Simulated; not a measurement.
System: Ga₂AsP, space group R3m, 4 atoms in the primitive cell. The cell is scaled at fixed shape and fractional positions. At 21.46 Å³/atom, a = 3.930 Å, c = 19.252 Å (hexagonal axes). Computed with an electronic-structure code: PBEsol, all-electron LAPW, no spin polarisation, no spin-orbit coupling, 8×8×8 k mesh, Fermi-Dirac smearing of 0.05 eV.

At −0.4 GPa the lowest conduction levels at the points plotted lie 0.93 eV (Γ), 1.11 eV (F), 1.40 eV (Z) and 1.93 eV (L) above the valence top at Γ.

How does each level move from −4.2 GPa to 4.9 GPa?

Answer. Γ rises by 0.76 eV, F rises by 0.24 eV, Z rises by 0.38 eV and L falls by 0.06 eV. Straight lines through the points have slopes of +84 at Γ, +27 at F, +41 at Z and −6 at L (meV per GPa). The points bend away from straight lines by up to 0.06 eV, so these are means over the range. Going by straight lines between the points, the lowest is the one at Γ up to about 3.4 GPa and the one at F beyond. With the valence top at Γ, the lowest of these transitions turns from direct to indirect near 3.4 GPa.

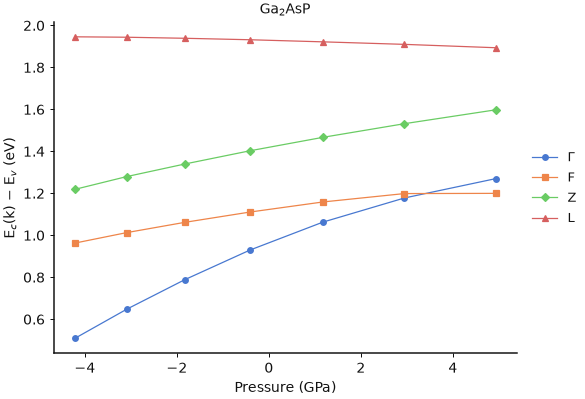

Lowest conduction level at each named k point, counted from the valence-band top at Γ. In reduced coordinates of the cell that was run, F is (0.5, 0.5, 0), Z is (0.5, 0.5, 0.5) and L is (0.5, 0, 0).

| pressure | Γ (eV) | F (eV) | Z (eV) | L (eV) | volume (Å³/atom) |
| --- | --- | --- | --- | --- | --- |
| −4.2 GPa | 0.51 | 0.96 | 1.22 | 1.95 | 22.75 |
| −3.1 GPa | 0.65 | 1.01 | 1.28 | 1.94 | 22.32 |
| −1.8 GPa | 0.79 | 1.06 | 1.34 | 1.94 | 21.89 |
| −0.4 GPa | 0.93 | 1.11 | 1.40 | 1.93 | 21.46 |
| 1.2 GPa | 1.06 | 1.16 | 1.47 | 1.92 | 21.03 |
| 2.9 GPa | 1.18 | 1.20 | 1.53 | 1.91 | 20.60 |
| 4.9 GPa | 1.27 | 1.20 | 1.60 | 1.89 | 20.17 |

Spin-orbit coupling is left out, which matters for As. LDA, GGA and most meta-GGA functionals understate gaps. The cell comes from a database of computed structures, and whether it is the stable form of this composition wasn't checked.

Wall time of the runs with 4 atoms in the input: PBEsol band structure, 62 s on 2 threads of Intel Xeon Platinum 8259CL (Skylake/Cascade Lake); PBEsol single point (6 runs), 65 to 75 s each on 2 threads of Arm Neoverse V2. Launch command: `dft run input.yaml --threads 2 --pin off --max-ram 6144MiB --backend cpu --events-out ev --progress --plain --runs-dir out`. This isn't a like-for-like benchmark. The hosts were shared, and the program was a development build.
